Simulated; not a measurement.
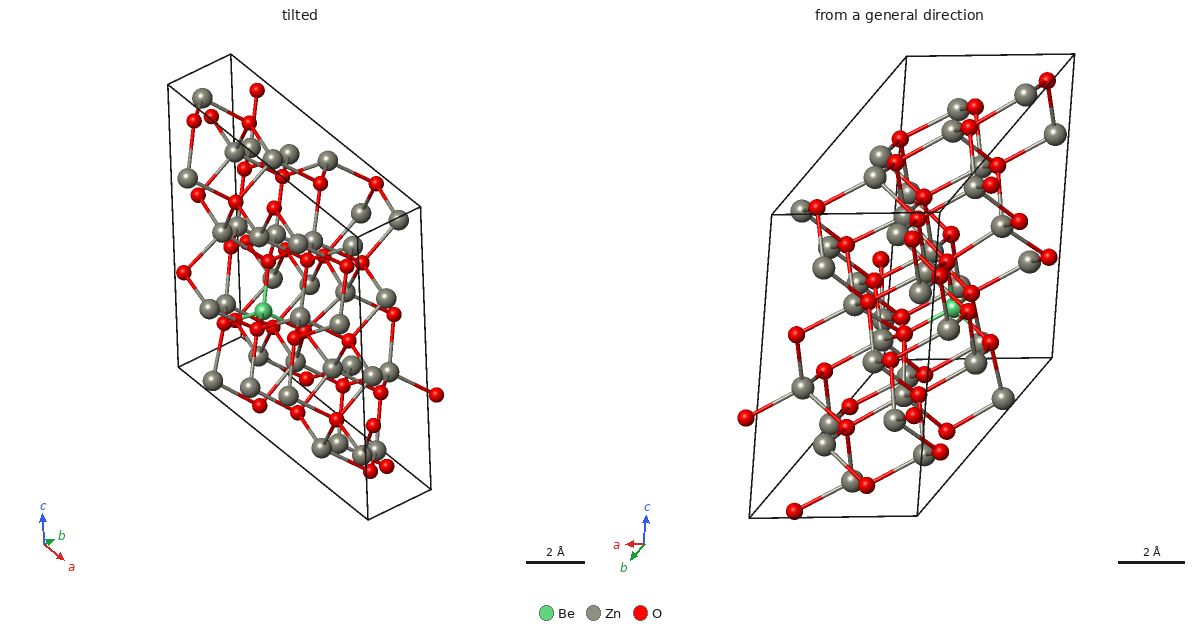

We look at a ball-and-stick model of the crystal slightly off an axis and from a general direction. Thin lines show the supercell, with boundary atoms drawn in all their periodic places. The host is ZnO, in a cell of 64 sites, and the cell is neutral.

What imperfection does the supercell contain?

Answer. Beryllium on a zinc site (a substitutional impurity). It is bonded to four O in a tetrahedral arrangement at about 1.7 Å.

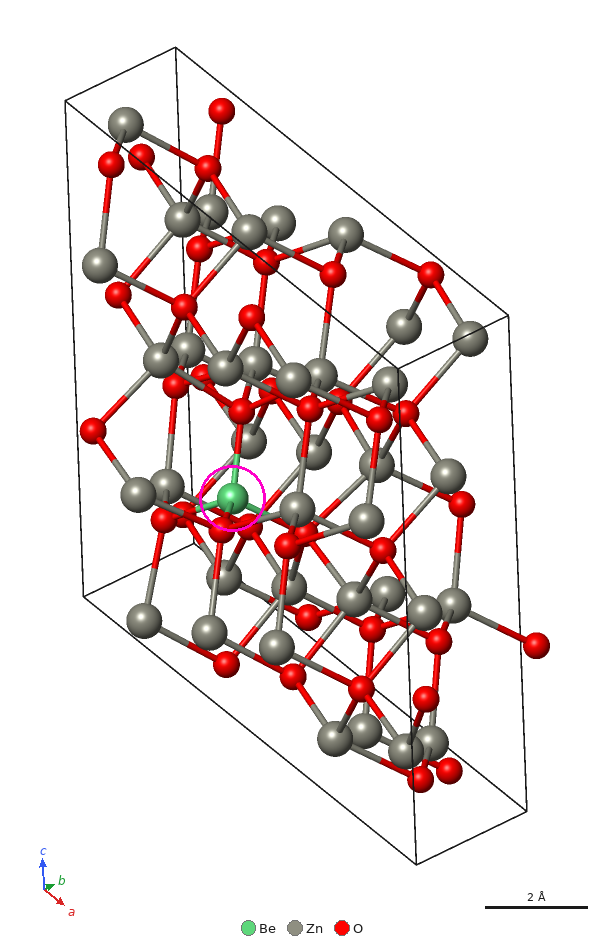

The same cell with a ring at the defect's site.

The atoms were relaxed in the host's cell with DFT PBE, scalar-relativistic, plane waves, PAW.

Time and hardware: the PBE relaxation behind this (64 atoms in its input) took 4.3 min (wall time) on 8 threads of Arm Neoverse V2, with a peak memory of 5.1 GiB. The machine was shared with other jobs. The program was a development build.
